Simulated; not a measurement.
The cell of ScCuO2 in space group P6_3/mmc. The cell is taken from coordinates from a relaxation with the program, DFT, PAW plane waves, r2scan.

```
CELL_PARAMETERS angstrom
3.21641 0.00000 0.00000
-1.60821 2.78550 0.00000
0.00000 0.00000 11.35061
ATOMIC_POSITIONS crystal
Cu 0.33333 0.66667 0.25000
Cu 0.66667 0.33333 0.75000
Sc 0.00000 0.00000 0.00000
Sc 0.00000 0.00000 0.50000
O 0.33333 0.66667 0.08954
O 0.66667 0.33333 0.58954
O 0.33333 0.66667 0.41046
O 0.66667 0.33333 0.91046
```

Bond valence s = exp((R0 − d)/b), R0 fitted to published crystal structures with b = 0.37 Å; R0 in Å: Cu+–O 1.566; Sc3+–O 1.839.

Calculate the bond-valence sums (anions within 5 Å).

| site | x, y, z | formal valence | bond-valence sum | difference |
| --- | --- | --- | --- | --- |
| Cu1 | 0.333, 0.667, 0.250 | +1 | 1.05 | 0.05 |
| Sc1 | 0.000, 0.000, 0.000 | +3 | 2.86 | -0.14 |
| O1 | 0.333, 0.667, 0.090 | −2 | 1.95 | -0.05 |

The global instability index (root mean square of the differences over all atoms) is 0.08 v.u.: little strain.

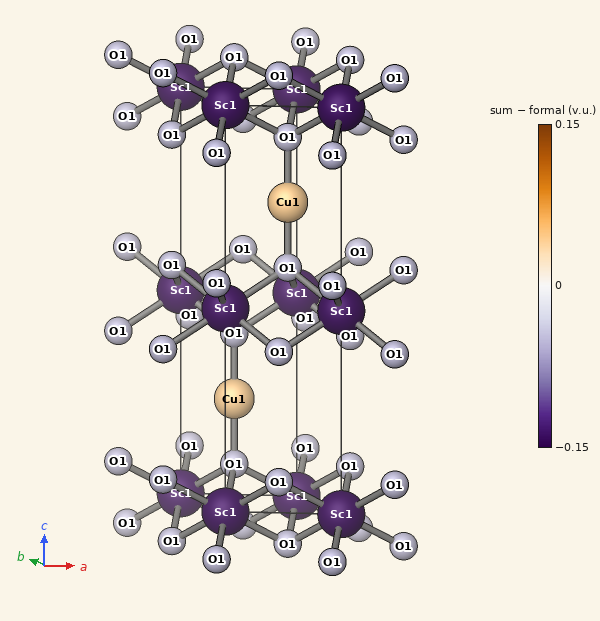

Atoms coloured by sum less the size of the formal valence, view slightly off an axis.

The run behind this (8 atoms in its input) took 2.3 min of wall time on 2 threads of Intel Xeon 6975P-C (Granite Rapids). Launch command: `dft run input.yaml --threads 2 --pin off --max-ram 4096MiB --backend cpu --events-out ev --progress --plain --runs-dir out`. The host was shared, and the program was a development build.
